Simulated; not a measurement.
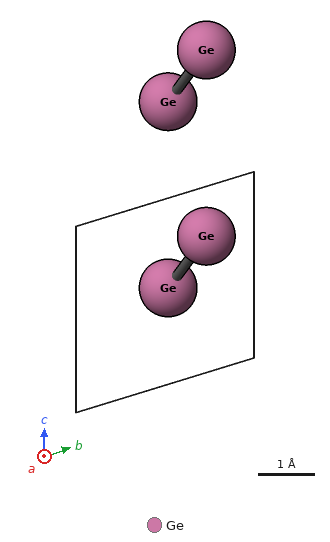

Figure 1. The structure (ball-and-stick view of the reduced cell, repeated 1 × 1 × 2, along the a axis). Near neighbours in the crystal (not all of them lie inside the picture): Ge has 2 Ge at 2.23 to 2.24 Å.

# Single-point calculation, with input and output: Ge

The run: single-point calculation of Ge (C2/m, 2 atoms in the cell). Method and program: DFT, PBE, dispersion d3bjatm, plane waves, PAW, no spin polarisation.

The structure derives from an entry of the Crystallography Open Database.

What the program printed:
```
Engine: dft, x86_64-unknown-linux-gnu
Pseudopotentials: kind: paw
Pseudopotential: Ge, paw, valence charge 14, recommended cutoff 420 eV (normal), Ge.paw
Functional definition: PBE
  parameter kappa = 0.804
  parameter beta = 0.06672455060314922
  exchange = pbe_x(kappa = kappa, mu = beta*pi^2/3)
  correlation = pbe_c(beta = beta)
Crystal: 2 atoms, lattice volume = 41.126 Å³
Basis set: ecut = 420 eV, 805 PW (Γ), exchange–correlation on 54×54×54 points (8 copies of the dense FFT grid, shifted against one another)
Bands: 18, of which v1, the nominal top of the filled ones, is band 14 counted from 1 (13 counted from 0)
Symmetry: 4 space group operations
Space group: C2/m (ITA 12), of the structure as read, at distance tolerance 3.5e-5 Å
k-points: 476 of 1728
Non-local potential: Ge, projectors of the file, l = 0: 2, l = 1: 2, l = 2: 3, l = 3: 1
PAW form: soft (Blöchl's): semilocal exchange-correlation on the pseudo side does not see the compensation charge
PAW one-centre angular grid: Ge, 590 points (default); XC on 64 Gauss nodes
Initial density: superposition of atomic densities (neutral atoms: chi_scale 0, normalization atom), corrected by the library's trained network
Initial wavefunctions: pseudopotential atomic-orbital guess
Functional: x = pbe(κ = 0.804, μ = 0.2195149727645171), c = pbe(β = 0.06672455060314922)
SCF iter   1: F=—  HF=-8589.979965 eV  |F-HF|=—  |Δ(HF+E_count)|=         —  Δρ=9.48e-4  dr2=2.65e-4  ethr=1.77e-3  ⟨swp⟩=5.0  Hψ=36134  notcnv=0
preconditioner: auto → Kerker (q_TF=auto, 2.559 Å⁻¹)  [metal: Δε(μ)=0.053 eV  Ē_g=23.948 eV  σ=0.300 eV  W_gap=0.15  n_scr=14 (ndim 8)  ℏωp=30.6 eV  f_vac=0.045  D(μ)=0.12/eV (n_scr^D=0)]
SCF iter   2: F=—  HF=-8589.979459 eV  |F-HF|=—  |Δ(HF+E_count)|=   5.06e-4  S|Δr|=    0.00e0  Δρ=8.45e-4  dr2=9.18e-5  ethr=9.45e-7  ⟨swp⟩=2.7  Hψ=19752  notcnv=0
SCF iter   3: F=—  HF=-8589.979431 eV  |F-HF|=—  |Δ(HF+E_count)|=   2.81e-5  S|Δr|=    0.00e0  Δρ=5.26e-4  dr2=4.02e-5  ethr=3.28e-7  ⟨swp⟩=2.0  Hψ=13328  notcnv=0
SCF iter   4: F=—  HF=-8589.979488 eV  |F-HF|=—  |Δ(HF+E_count)|=   5.69e-5  S|Δr|=    0.00e0  Δρ=1.76e-4  dr2=7.61e-6  ethr=1.44e-7  ⟨swp⟩=2.0  Hψ=15322  notcnv=0
SCF iter   5: F=—  HF=-8589.979482 eV  |F-HF|=—  |Δ(HF+E_count)|=   5.91e-6  S|Δr|=    0.00e0  Δρ=9.57e-5  dr2=2.08e-6  ethr=2.72e-8  ⟨swp⟩=2.0  Hψ=14896  notcnv=0
SCF iter   6: F=-8589.979481 eV  HF=-8589.979481 eV  |F-HF|=8.12e-8  |Δ(HF+E_count)|=   9.73e-7  S|Δr|=    0.00e0  Δρ=1.70e-5  dr2=8.94e-8  ethr=3.57e-10  ⟨swp⟩=3.0  Hψ=34466  notcnv=0
SCF 1 converged in 6 iterations: F = -8589.979481 eV  dr2 = 8.94e-8
  greatest PAW one-centre occupation: 0.998 electrons in one spin orbital (limit 2), on the Ge atom at site 1 (counted from 0), in its partial waves of l = 2
SCF converged after 6 iterations
Stability not checked: this state was not tested for a lower state beside it, because cold or Methfessel-Paxton smearing, or corrected tetrahedra, fill the levels in a way that the test cannot read (fill_not_monotonic; see scf.lower_state_search)
Free energy (F): -8589.979481 eV
Harris-Foulkes:  -8589.979481 eV  (|F-HF|=8.12e-8)
Internal energy: -8589.980523 eV  (E = F + TS)
E sigma→0 (E₀):  -8589.979741 eV
Entropy (-TS):   0.001042 eV (0.521 meV/atom)
Fermi energy:    10.233843 eV
Step filling:    the computed levels leave a gap of 0.0466 eV = 0.2 smearing widths at the electron count; against every level under it full and every level over it empty, smearing changes F+E_penalty+E_count by +0.310 meV and its σ→0 estimate by +0.049 meV
--- Per-component energies (eV) ---
  E_band       = -268.223374
  E_kinetic    = 226.586683
  E_local      = -4824.086157  (includes V_loc(G=0)·N_el)
  E_nonlocal   = 838.655237
  E_hartree    = 2124.542597
  E_xc         = -152.918131
  E_vxc        = -131.598818  (∫ρ·V_xc dr)
  E_paw        = -4040.263532  (= ΣΔE_a)
  E_vpaw       = -626.857317  (= ΣTr[D̂ρ^β])
  E_aug_tail   = 0.000613  (compensation charges beyond the density's cutoff)
  E_ewald      = -2761.871748
  E_disp       = -0.626086  (pairwise vdW)
  E_smearing   = 0.001042  (= −TS)
  E_closure    = -0.000000  (closes the sum)
  Σ components = -8589.979481   (vs F -8589.979481, Δ=0.00e0)
--- Forces (eV/Å), atoms counted from 1 ---
  atom   1  Ge    -0.08536227    -0.08536227    -3.10956303
  atom   2  Ge     0.08536227     0.08536227     3.10956303
  max |Σ_I F_I| component: 4.44e-16 eV/Å
--- Stress (GPa, compression-positive) ---
       13.769707      15.198997       0.278706
       15.198997      13.769707       0.278706
        0.278706       0.278706      11.958895
  P = ⅓ Tr σ = 13.1661 GPa (131.661 kbar)
--- Band table (eV; the first three rows and the last of 476) ---
  k-point 0: bands = ["-15.2107", "-15.1850", "-15.1170", "-15.0903", "-15.0536", "-14.8647", "-14.8007", "-14.7895", "-14.7853", "-14.7714", "-3.7164", "8.9460", "10.1580", "10.7381", "10.7782", "11.5052", "12.3632", "13.5774"]
  k-point 1: bands = ["-15.2208", "-15.1888", "-15.1198", "-15.0780", "-15.0474", "-14.8682", "-14.8244", "-14.7854", "-14.7703", "-14.7627", "-3.6182", "8.0395", "9.6383", "10.3016", "11.3395", "11.9849", "12.8602", "13.7219"]
  k-point 2: bands = ["-15.2410", "-15.1988", "-15.1241", "-15.0524", "-15.0348", "-14.8757", "-14.8497", "-14.7782", "-14.7685", "-14.7354", "-3.3253", "6.3843", "9.1101", "9.7236", "11.2933", "12.6132", "13.8393", "14.6086"]
  k-point 475: bands = ["-15.2728", "-15.2563", "-15.1145", "-15.0347", "-15.0023", "-14.8828", "-14.8679", "-14.7755", "-14.7354", "-14.6883", "-0.9940", "1.1640", "8.0015", "8.6262", "10.4225", "12.8511", "14.7536", "17.1201"]
```

This output came from the following input.

The input:
```yaml
crystal:
  lattice:
    - [-0.0563773861, 2.7621241788, 2.6969776057]
    - [2.7621241788, -0.0563773861, 2.6969776057]
    - [2.7053507649, 2.7053507649, 0.0003960278]
  atoms:
    - { symbol: Ge, position: [0.5176692936, 0.5176692936, 0.4829945016] }
    - { symbol: Ge, position: [0.7323307064, 0.7323307064, 0.7670054984] }
basis:
  ecutwfc: 420
kpoints:
  mp_grid: { grid: [12, 12, 12] }
hamiltonian:
  xc: pbe
  dispersion: d3bjatm
scf:
  occupations: { method: methfessel_paxton, width: 0.3 }
output:
  forces: true
  eigenvalues: true
  stress: true
```

Command:
```bash
dft run input.yaml --threads 1 --pin off --max-ram 1331MiB --backend cpu --events-out ev --progress --plain --runs-dir out
```

Summary:

```tsv
quantity	value
outcome	converged
space group (tolerance 0.01 Å)	C2/m (12)
electrons treated	28
free energy	−8589.9795 eV
Fermi energy	10.234 eV
gap on the k-point mesh	none (metallic)
pressure	13.17 GPa
largest force (length of the vector)	3.112 eV/Å
hardware	1 thread of an x86-64 CPU, shared host
wall time	8.4 s
peak memory	0.7 GiB
```

Remarks:

Settings noted for this run: hamiltonian.dispersion set to d3bjatm; scf.occupations.method set to methfessel_paxton (from gaussian); scf.occupations.width set to 0.3 (from 0.1). These settings are looser than, or depart from, a standard set-up, so the numbers are not reference values for this system.
